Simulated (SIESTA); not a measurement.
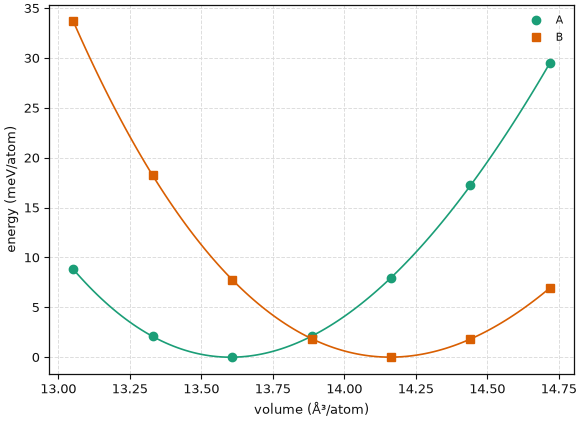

The figure compares two calculations of the energy against volume, each curve from its own zero. The first is for CaO, space group Fm-3m (No. 225).

The cell holds 2 atoms.

Calculation (SIESTA 5.4.2): DFT in numerical atomic orbitals with pseudopotentials, no spin polarisation; energies at scaled volumes of the given cell, shape and fractions fixed, counted from the fit's minimum, third-order Birch-Murnaghan fit. Level: PBE.

- k mesh: 10×10×10
- occupations: Fermi–Dirac
- smearing width: 0.05 eV
- potentials: PseudoDojo 0.4 standard, converted to PSML, two zetas on semicore shells
- program settings: basis DZP, mesh cutoff 800 Ry

In the second, the level changes from PBE to PBEsol.

Which of A and B is the second calculation, and what did the change do?

Answer. A. The equilibrium volume falls from 14.16 to 13.60 Å³/atom (−4.0 %) and the bulk modulus rises from 108 to 118 GPa (+9.3 %).

For both, limits of the calculation: mulliken charges mean little with such far-reaching orbitals.

V0 and the bulk modulus come from third-order Birch–Murnaghan fits.

Wall-clock times with 2 atoms in the input: PBE single point (7 runs), 40 to 46 s each; PBEsol single point (7 runs), 51 to 58 s each; PBE equation of state, 5.1 min; PBEsol equation of state, 6.3 min. They ran on one thread of Arm Neoverse V1 or Arm Neoverse V2. Each time covers all that its run computed. The hosts were shared, so the times are rough.
